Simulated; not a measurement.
System: SnO₂, space group Imma (No. 74).

The given structure:
```
CELL_PARAMETERS angstrom
-3.24890 3.41447 3.41402
3.24890 -3.41447 3.41402
3.24890 3.41447 -3.41402
ATOMIC_POSITIONS crystal
Sn 0.50000 0.00000 0.00000
Sn 0.50000 0.50000 0.50000
Sn 0.00360 0.75360 0.25000
Sn 0.99640 0.24640 0.75000
O 0.80650 0.80377 0.49728
O 0.80650 0.30922 0.00272
O 0.30244 0.24594 0.05649
O 0.68944 0.24594 0.44350
O 0.31056 0.75406 0.55649
O 0.19350 0.69078 0.99728
O 0.69756 0.75406 0.94351
O 0.19350 0.19623 0.50272
```

Calculation: plane-wave DFT, no spin polarisation; energies at scaled volumes of the given cell, shape and fractions fixed, counted from the fit's minimum, third-order Birch-Murnaghan fit. Level: PBEsol.

k mesh 6×6×6; occupations Fermi–Dirac; smearing width 0.05 eV; potentials built-in PAW; wave cutoff 420 eV; density cutoff 1680 eV.

Predict the energy and pressure against volume. The volume takes the values 11.87, 12.12, 12.37, 12.62, 12.88, 13.13, 13.38 Å³/atom.

A third-order Birch–Murnaghan fit gives V0 = 12.18 Å³/atom, B0 = 200 GPa and B′ = 5.0. The energy is 5.29 meV/atom at volume 11.87 Å³/atom and 61.40 meV/atom at 13.38 Å³/atom; the lowest computed point is at volume 12.12 Å³/atom (0.17 meV/atom), in a single well. The pressure falls from 5.55 GPa at volume 11.87 Å³/atom to −14.86 GPa at 13.38 Å³/atom, and changes sign near 12.18 Å³/atom.

```json
{"volume (Å³/atom)": "11.87", "energy (meV/atom)": "5.29", "pressure (GPa)": "5.55"}
{"volume (Å³/atom)": "12.12", "energy (meV/atom)": "0.17", "pressure (GPa)": "1.01"}
{"volume (Å³/atom)": "12.37", "energy (meV/atom)": "1.88", "pressure (GPa)": "-3.02"}
{"volume (Å³/atom)": "12.62", "energy (meV/atom)": "9.42", "pressure (GPa)": "-6.57"}
{"volume (Å³/atom)": "12.88", "energy (meV/atom)": "22.32", "pressure (GPa)": "-9.71"}
{"volume (Å³/atom)": "13.13", "energy (meV/atom)": "39.84", "pressure (GPa)": "-12.46"}
{"volume (Å³/atom)": "13.38", "energy (meV/atom)": "61.40", "pressure (GPa)": "-14.86"}
```

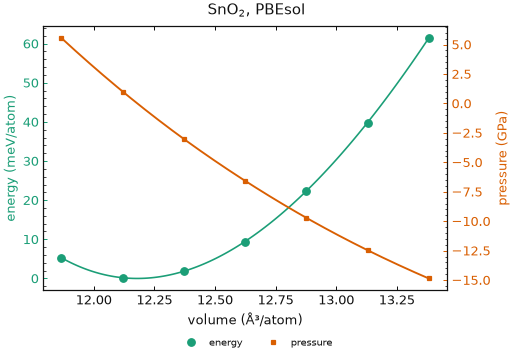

Caveats: the atomic fractions, and in a volume scan the shape, are frozen while scaling, which makes layered, chain and framework solids too stiff.

Timing: the PBEsol equation of state behind this (12 atoms in its input) needed 67 s (wall time) on 4 threads of Arm Neoverse V1. The host was shared, so the time is rough. The program was a development build.
